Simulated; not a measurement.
Cell and atoms:

```
Sr O
1.0
     3.56156    0.00000    0.00000
     0.00000    3.70693    0.00000
     0.00000    0.00000    5.13960
Sr O
2 2
Direct
  0.00000 0.00000 0.00000
  0.50000 0.50000 0.50000
  0.50000 0.50000 0.00000
  0.00000 0.00000 0.50000
```

> Interpret the file: composition, symmetry and coordination.

The formula is SrO. It is body-centred orthorhombic, space group Immm (No. 71). The cell comprises 2 formula units: 2 Sr, 2 O. Around each Sr lie six O in an octahedral arrangement at 2.57 Å. O is linked to six Sr in an octahedral arrangement at 2.57 Å. The bonds build a three-dimensional framework.

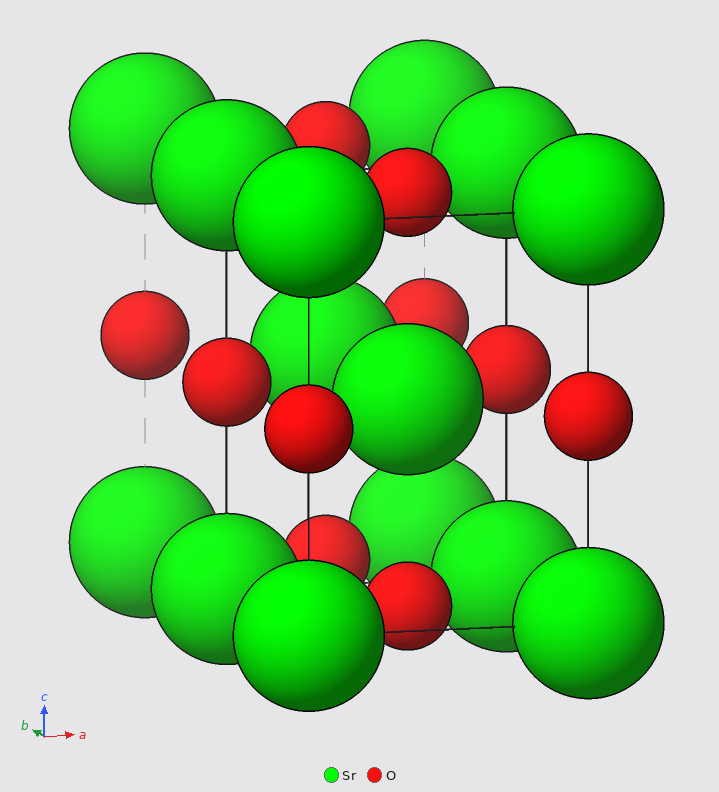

Figure: spheres-only view slightly off an axis. The solid frame is a single conventional unit cell within a 1×2×1 block. Colours: strontium green, oxygen red.

Its origin is a structure as deposited in the Crystallography Open Database. The cell was then strained or its atoms displaced on purpose. It was the input of a calculation with the program.

The PBE single point behind this (2 atoms in its input) needed 3.5 s of wall time on one thread of Arm Neoverse V1, with a peak memory of 0.31 GiB. The host was shared with other jobs. The program was a development build.
